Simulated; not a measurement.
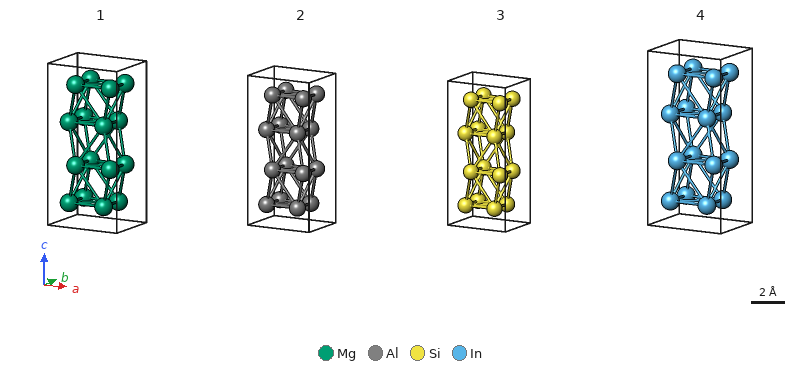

One structure type (space group P6_3/mmc for the parent) with different elements on its sites, each relaxed in cell and atoms to zero pressure (within 0.1 GPa). Style: ball-and-stick. Shown: the cell of the calculation, repeated to show the pattern, slightly off an axis.

Level of theory: DFT PBE+D3(BJ), scalar-relativistic, plane waves, PAW. (plane-wave cutoff 420 eV; occupations gaussian; smearing width 0.1 eV; no spin polarisation) The k-mesh is chosen for each cell (18×18×8, 18×18×10, 12×12×8).

Question: Give the formulas, and rank the crystals by volume per atom, smallest first.

Answer: 3 = Si (13.6 Å³), 2 = Al (15.9 Å³), 1 = Mg (21.7 Å³), 4 = In (26.2 Å³).

Question: Which have a band gap?

Answer: Mg: metallic; Al: metallic; Si: metallic; In: metallic.

Cost: 4 of the runs behind this (PBE+D3(BJ) cell relaxation; inputs of 2 atoms) needed 12 to 26 s of wall time each, on one thread of Arm Neoverse V1 or Intel Xeon 6975P-C (Granite Rapids). The hosts were shared, so the times are rough. The program was a development build.
